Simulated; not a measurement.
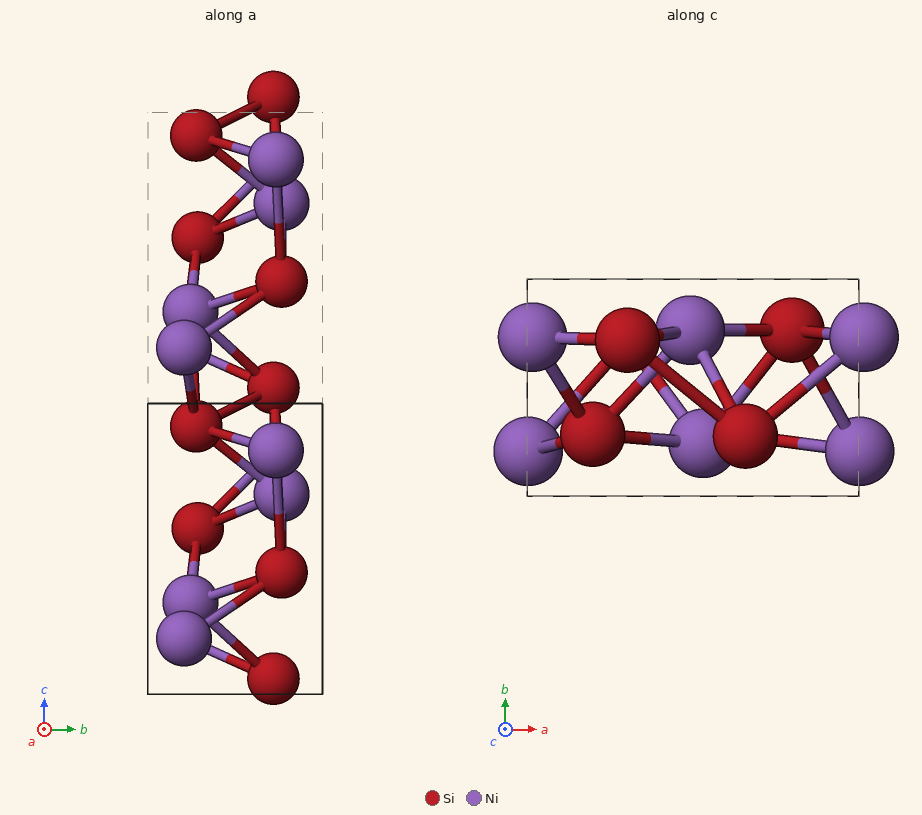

Structure drawing (ball-and-stick), viewed along the a axis and along the c axis. A block of 1×1×2 cells is shown, with one simulation cell in solid outline.

The calculation's input:
```yaml
crystal:
  lattice:
    - [5.1540864214, 0.0, 0.0]
    - [0.0, 3.3754899881, 0.0]
    - [0.0, 0.0, 5.6197139615]
  atoms:
    - { symbol: Si, position: [0.3024771967, 0.7194051084, 0.0537447516] }
    - { symbol: Si, position: [0.1977689185, 0.2861349085, 0.5705512669] }
    - { symbol: Si, position: [0.7991893813, 0.7657564686, 0.4192958435] }
    - { symbol: Si, position: [0.6584631758, 0.2776063158, 0.9214434212] }
    - { symbol: Ni, position: [0.0030624131, 0.2076076871, 0.1919442904] }
    - { symbol: Ni, position: [0.4919227471, 0.765671815, 0.68886639] }
    - { symbol: Ni, position: [0.5307064725, 0.2444873584, 0.3155902245] }
    - { symbol: Ni, position: [1.016409695, 0.7333303382, 0.8385638119] }
basis:
  ecutwfc: 420
kpoints:
  mp_grid: { grid: [8, 12, 8] }
hamiltonian:
  xc: pbe
scf:
  occupations: { method: gaussian, width: 0.15 }
output:
  forces: true
  stress: true
  eigenvalues: true
```
Run as:
```sh
dft run input.yaml --threads 2 --pin off --max-ram 5120MiB --backend cpu --events-out ev --progress --plain --runs-dir out
```

Level of theory and settings: unnamed code, DFT PBE, scalar-relativistic, plane waves, PAW, E_cut = 420 eV, an 8×12×8 k-point grid, Gaussian smearing of 0.15 eV, no spin polarisation (a spin-restricted run, not always the ground state).

> Is the electronic structure metallic or gapped?

No gap: in this calculation bands cross the Fermi level.

> What is the computed pressure?

The computed pressure is 7.7 GPa (compressed: it would expand). The stress isn't hydrostatic: its largest component is 12.7 GPa in size.

The model was built from a measured structure from the Crystallography Open Database. The cell was then strained or its atoms displaced on purpose. It went into a calculation with the program.

At this level of theory the cell isn't at rest (compressed, at 8 GPa and force components up to 4.5 eV/Å), so its distances can differ from those at equilibrium, the more so the softer the solid.

The PBE single point behind this (8 atoms in its input) took 2.6 min of wall time on 2 threads of Intel Xeon at 2.5 GHz (Skylake/Cascade Lake), with a peak memory of 1.5 GiB. The host was shared, and the program was a development build.
